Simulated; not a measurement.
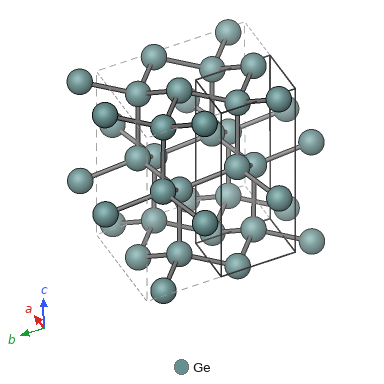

Structure drawing (ball-and-stick), viewed from a general direction. One simulation cell is drawn solid; the view covers 2×2×1 cells. Atoms just outside the outline that bond to atoms inside are added.

Input used:
```yaml
crystal:
  lattice:
    - [4.1494941052, -0.0173095467, 0.0053167892]
    - [-2.0897375598, 3.6195321357, -0.0106210196]
    - [0.0087771727, -0.0151785693, 6.9656434262]
  atoms:
    - { symbol: Ge, position: [0.6664648824, 0.3361685311, 0.0539857696] }
    - { symbol: Ge, position: [0.3335351176, 0.6697036487, 0.5539857696] }
    - { symbol: Ge, position: [0.6664648824, 0.3302963513, 0.4460142304] }
    - { symbol: Ge, position: [0.3335351176, 0.6638314689, 0.9460142304] }
basis:
  ecutwfc: 420
kpoints:
  mp_grid: { grid: [10, 10, 6] }
hamiltonian:
  xc: pbe
scf:
  occupations: { method: gaussian, width: 0.1 }
output:
  forces: true
  stress: true
  eigenvalues: true
  populations: true
```
Run as:
```sh
dft run input.yaml --threads 1 --pin off --max-ram 1331MiB --backend cpu --events-out ev --progress --plain --runs-dir out
```

Electronic-structure method: DFT PBE, scalar-relativistic, plane waves, PAW. Parameters: a basis cut at 420 eV, Brillouin-zone sampling on a 10×10×6 mesh, Gaussian smearing of 0.1 eV, no spin polarisation.

> How large a gap does the method give, if there is one?

No gap: in this calculation bands cross the Fermi level.

> Which way would the volume go on relaxing?

The computed pressure is -3.7 GPa (stretched: it would shrink). The stress isn't hydrostatic: its largest component is 6.4 GPa in size.

The structure comes from a structure listed in the Materials Project. The cell was then strained or its atoms displaced on purpose. The program was used for an electronic-structure calculation on it.

At this level of theory the cell isn't at rest (force components up to 0.8 eV/Å), so its distances can differ from those at equilibrium, the more so the softer the solid.

Run time: the PBE single point behind this (4 atoms in its input) took 16 s of wall time on one thread (processor not recorded). The program was a development build.
